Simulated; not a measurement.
Cell and atoms:

```
Sc Pt
1.0
     3.30341    0.00000    0.00000
     0.00000    3.30341    0.00000
     0.00000    0.00000    3.30341
Sc Pt
1 1
Direct
  0.50000 0.50000 0.50000
  0.00000 0.00000 0.00000
```

**What does this file describe?**

Formula: ScPt. Its lattice is primitive cubic, its space group Pm-3m (No. 221). In terms of structure types, this is caesium chloride (CsCl, B2) type. Atoms per cell: 2 (1 Sc, 1 Pt). The neighbours of Sc are eight Pt in a cubic arrangement at 2.86 Å. Pt is surrounded by eight Sc in a cubic arrangement at 2.86 Å. The bonds build a three-dimensional framework.

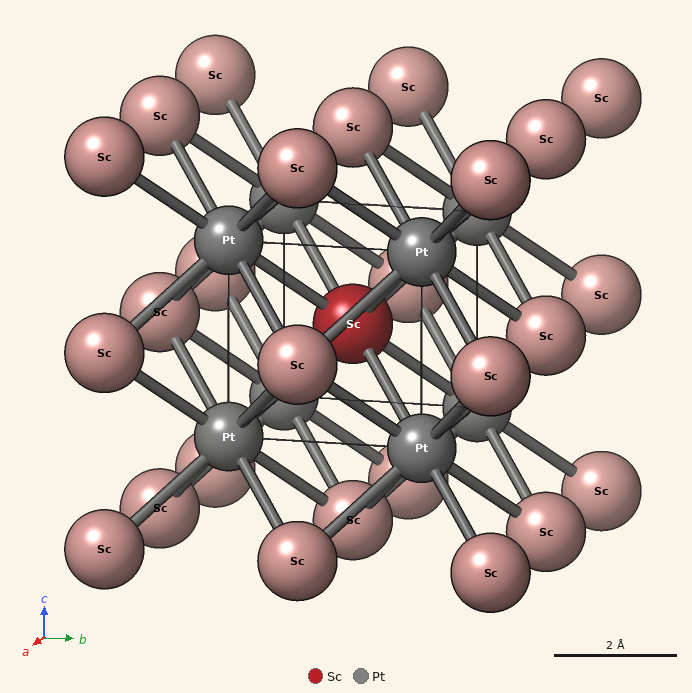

Ball-and-stick model, viewed slightly off an axis. Thin lines show the conventional unit cell, with boundary atoms drawn in all their periodic places. The first bonded neighbours in the surrounding cells are also shown, in fainter colours. Colours: scandium red, platinum grey.

Provenance: a structure as deposited in the Crystallography Open Database. The structure drawn was relaxed with the program, DFT PBE, scalar-relativistic, plane waves, PAW.

Time and hardware: a run of the PBE cell relaxation behind this (2 atoms in its input) needed 32 s (wall time) on one thread of Intel Xeon Platinum 8375C (Ice Lake). Command: `dft run input.yaml --threads 1 --pin off --max-ram 2560MiB --backend cpu --events-out ev --progress --plain --runs-dir out`. The host was shared with other jobs. The program was a development build.
